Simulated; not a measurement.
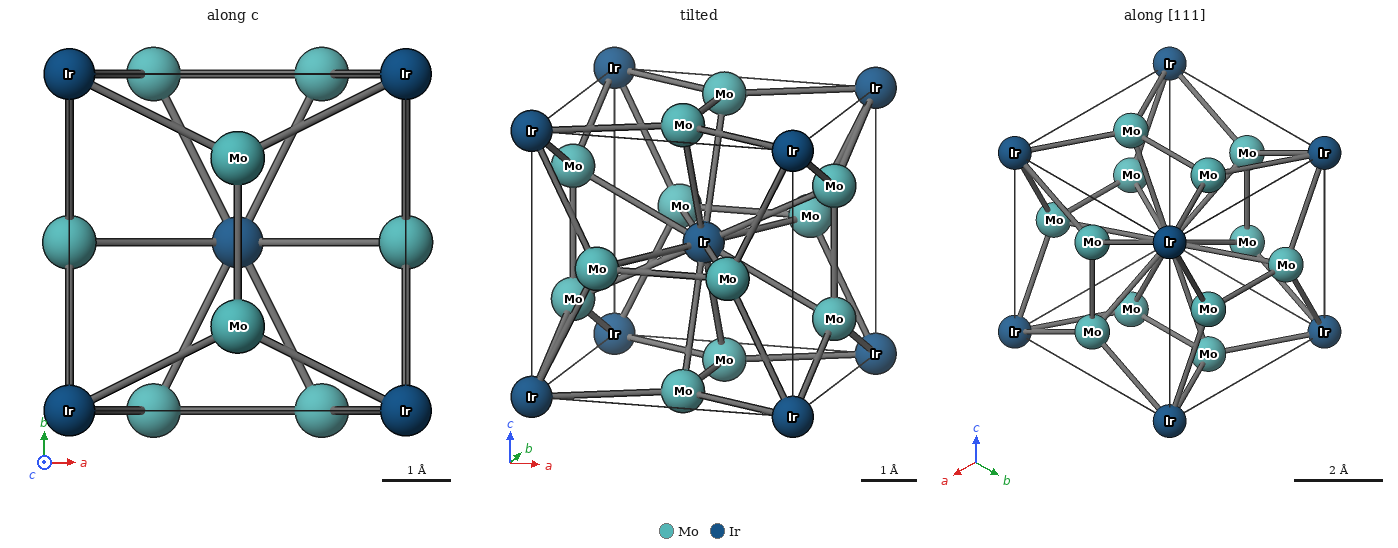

A ball-and-stick rendering, viewed along the c axis, slightly off an axis and along [111]. One conventional unit cell is framed, with atoms on its boundary repeated.

Unit-cell dimensions: a = 4.99 Å, b = 4.99 Å, c = 4.99 Å, α = 90.00°, β = 90.00°, γ = 90.00°.

Sticks mark Ir–Mo up to 3.12 Å, Mo–Mo up to 2.79 Å (cut-off distances).

> Which compound is drawn?

Mo3Ir. The cell holds 6 Mo, 2 Ir, counting shared atoms by their share.

> Identify the space group.

Pm-3n (No. 223), with Mo on 6c and Ir on 2a.

> What is the name of this structure type?

Cr₃Si (A15) type.

> What is the coordination of Ir?

Twelve Mo at about 2.8 Å. Some metal-metal contacts may not be counted.

> Does the bonding give isolated units, chains, sheets or a framework?

The bonds build a three-dimensional framework.

The structure comes from a structure listed in the Materials Project. Atoms and cell were optimised with DFT PBE, scalar-relativistic, plane waves, PAW.

Cost: the PBE cell relaxation behind this (8 atoms in its input) needed 95 s of wall time on one thread of Intel Xeon Platinum 8488C (Sapphire Rapids), with a peak memory of 0.59 GiB. The host was shared, and the program was a development build.
